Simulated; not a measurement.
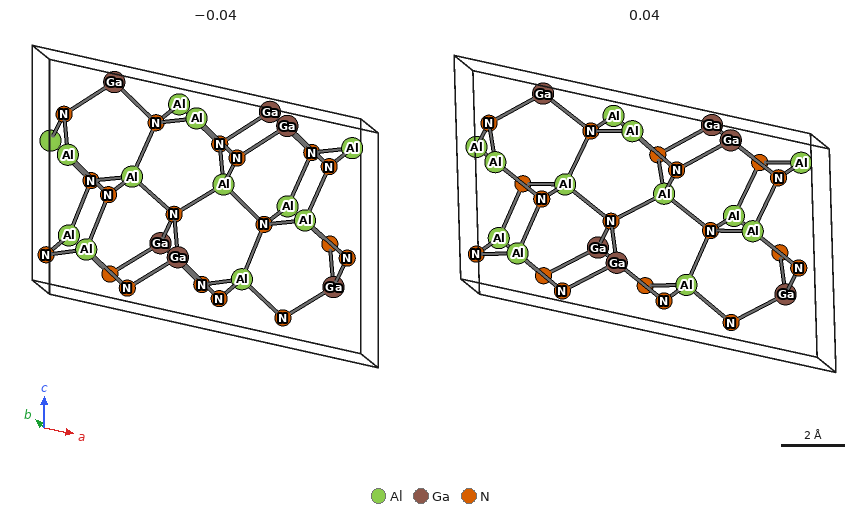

Crystalline Al$_{2}$GaN$_{3}$ (set up in Cm), under biaxial strain in the a–b plane (c and atoms relaxed), with energies (extrapolated to zero smearing) counted from the relaxed crystal, which is the row at zero. The picture shows the first and the last member. Style: ball-and-stick. Shown: the conventional cell (2 times the calculation's cell), slightly off an axis. Lengths and directions refer to the drawn axes.

Computed with an electronic-structure code: DFT r2SCAN, scalar-relativistic, plane waves, PAW. Set-up: plane-wave cutoff 500 eV; k-point mesh 8 × 8 × 4; occupations gaussian; smearing width 0.02 eV; no spin polarisation; force threshold 0.008 eV/Å.

```csv
strain,energy (meV/atom),a (Å),b (Å),c (Å),band gap (eV)
−0.04,47.05,11.016,3.006,7.589,4.07
−0.02,11.32,11.245,3.069,7.502,3.99
0.0,0.00,11.475,3.131,7.413,3.89
0.02,?,?,?,?,?
0.04,40.24,11.934,3.256,7.235,3.21
```

### Estimate the missing row from the others, and compare with the calculation.

A parabola through three neighbouring rows (−0.02, 0.0, 0.04) gives, with Lagrange weights, (−0.3333)(11.32) + (1.0000)(0.00) + (0.3333)(40.24) = 9.64 meV/atom. The calculation gives 10.45 meV/atom (a = 11.704 Å, b = 3.194 Å, c = 7.324 Å). The estimate is 0.81 meV/atom too low. For the gap a parabola through the rows −0.02, 0.0, 0.04 gives 3.63 eV, and the calculation 3.58 eV (semilocal gaps, lower than measured ones as a rule). From the first member to the last: Al–N 1.860 → 1.956 Å, Ga–N 1.920 → 1.995 Å, Ga–N 1.910 → 1.980 Å.

The whole series:

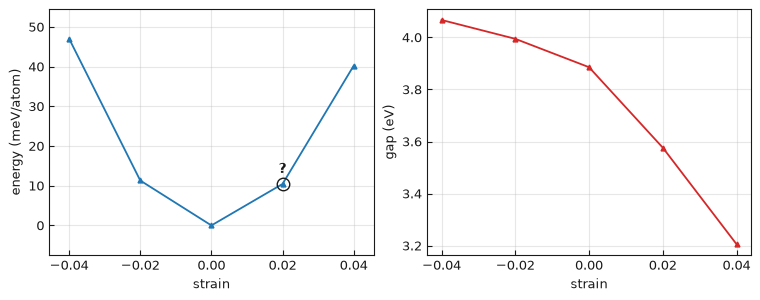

Whether another phase lies lower wasn't checked.

Wall time of the runs with 12 atoms in the input, where recorded: r2SCAN single point, 43 s; r2SCAN cell relaxation (4 runs), 4 to 4.5 min each. They ran on 2 threads of Arm Neoverse V2. Launch command: `dft run input.yaml --threads 2 --pin off --max-ram 5120MiB --backend cpu --events-out ev --progress --plain --runs-dir out`. This isn't a like-for-like benchmark. The hosts were shared, so the times are rough. The program was a development build.
